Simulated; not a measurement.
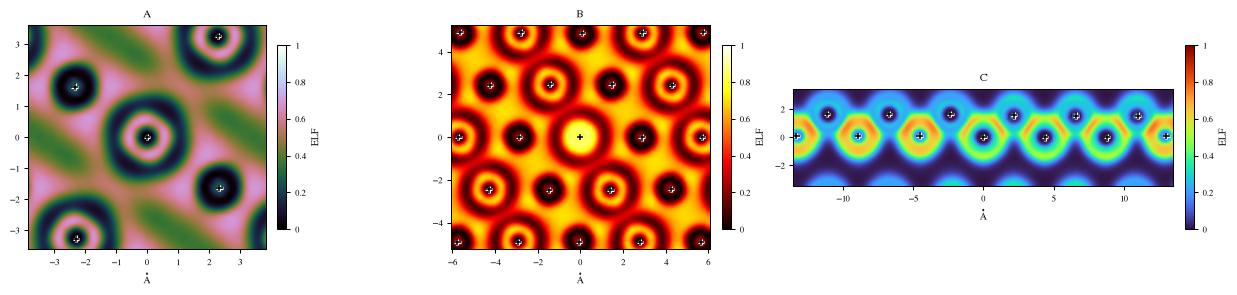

The ELF of 3 systems, each on a plane through atoms (crosses mark nuclei in the plane).

Method: DFT PBE, scalar-relativistic, plane waves, PAW.

System 1: InGaSbAs (interface cell), the (110) plane of the calculation cell. 

```yaml
crystal:
  lattice:
    - [4.39385, 0.00000, 0.00020]
    - [-2.19692, 3.80519, -0.00020]
    - [13.18234, -7.61083, 21.45746]
  atoms:
    - { symbol: Sb, position: [0.94426, 0.05574, 0.02787] }
    - { symbol: Ga, position: [0.19394, 0.80606, 0.06969] }
    - { symbol: Sb, position: [0.94316, 0.05684, 0.19509] }
    - { symbol: Ga, position: [0.19279, 0.80721, 0.23694] }
    - { symbol: Sb, position: [0.94224, 0.05776, 0.36221] }
    - { symbol: Ga, position: [0.19191, 0.80809, 0.40405] }
    - { symbol: As, position: [0.95981, 0.04019, 0.52010] }
    - { symbol: In, position: [0.21053, 0.78947, 0.56141] }
    - { symbol: As, position: [0.96081, 0.03919, 0.68627] }
    - { symbol: In, position: [0.21182, 0.78818, 0.72742] }
    - { symbol: As, position: [0.96183, 0.03817, 0.85242] }
    - { symbol: In, position: [0.21237, 0.78763, 0.89382] }
```

System 2: HfTi₇Al₈ (cell with a defect), the (111) plane of the calculation cell. Computed without spin polarisation.

```yaml
crystal:
  lattice:
    - [0.00000, -5.64328, 4.07827]
    - [-5.64328, 0.00000, -4.07827]
    - [5.64328, 0.00000, -4.07827]
  atoms:
    - { symbol: Hf, position: [0.25000, 0.00000, 0.75000] }
    - { symbol: Ti, position: [0.75613, 0.25307, 0.00307] }
    - { symbol: Ti, position: [0.25000, 0.25307, 0.49693] }
    - { symbol: Ti, position: [0.25000, 0.74693, 0.00307] }
    - { symbol: Ti, position: [0.75000, 0.00000, 0.25000] }
    - { symbol: Ti, position: [0.75000, 0.50000, 0.75000] }
    - { symbol: Ti, position: [0.25000, 0.50000, 0.25000] }
    - { symbol: Ti, position: [0.74387, 0.74693, 0.49693] }
    - { symbol: Al, position: [0.99689, 0.99819, 0.00130] }
    - { symbol: Al, position: [0.50311, 0.25130, 0.25442] }
    - { symbol: Al, position: [0.99689, 0.25130, 0.74819] }
    - { symbol: Al, position: [0.99689, 0.74870, 0.24558] }
    - { symbol: Al, position: [0.50311, 0.00181, 0.49870] }
    - { symbol: Al, position: [0.50311, 0.50442, 0.00130] }
    - { symbol: Al, position: [0.99689, 0.49558, 0.49870] }
    - { symbol: Al, position: [0.50311, 0.74870, 0.75181] }
```

System 3: TiAl, the (001) plane of the calculation cell. Space group P4/mmm; a cell that goes back to a database of computed crystals (as listed there, or changed since), not necessarily the ambient phase; computed without spin polarisation.

```
CELL_PARAMETERS angstrom
0.00000 -5.64328 4.07827
-5.64328 0.00000 -4.07827
5.64328 0.00000 -4.07827
ATOMIC_POSITIONS crystal
Ti 0.25000 0.00000 0.75000
Ti 0.75000 0.25000 0.00000
Ti 0.25000 0.25000 0.50000
Ti 0.25000 0.75000 0.00000
Ti 0.75000 0.00000 0.25000
Ti 0.75000 0.50000 0.75000
Ti 0.25000 0.50000 0.25000
Ti 0.75000 0.75000 0.50000
Al 0.00000 0.00000 0.00000
Al 0.50000 0.25000 0.25000
Al 0.00000 0.25000 0.75000
Al 0.00000 0.75000 0.25000
Al 0.50000 0.00000 0.50000
Al 0.50000 0.50000 0.00000
Al 0.00000 0.50000 0.50000
Al 0.50000 0.75000 0.75000
```

Question: Match each panel to its system.

Answer: Panel A is system 3, TiAl: the plane holds Ti and Al. Ti–Al (2.85 Å): the ELF is about 0.35 at the midpoint. Panel B is system 2, HfTi₇Al₈: the plane holds Hf, Ti and Al. Al–Al (2.79 Å): the ELF peaks at about 0.70 between the atoms. Panel C is system 1, InGaSbAs: the plane holds Sb, Ga, As and In. Ga–As (2.49 Å): the ELF peaks at about 0.75 between the atoms.

Wall-clock times: PBE single point (16 atoms), 15 s on 4 threads; PBE relaxation (16 atoms), 62 s on 4 threads; PBE cell relaxation (12 atoms), 42 min on one thread. They ran on Intel Xeon at 2.5 GHz (Skylake/Cascade Lake). Launch command of the longest: `dft run input.yaml --threads 1 --pin off --max-ram 2560MiB --backend cpu --events-out ev --progress --plain --runs-dir out`. The times give a sense of scale, and aren't a controlled comparison. The hosts were shared, so the times are rough. The program was a development build.
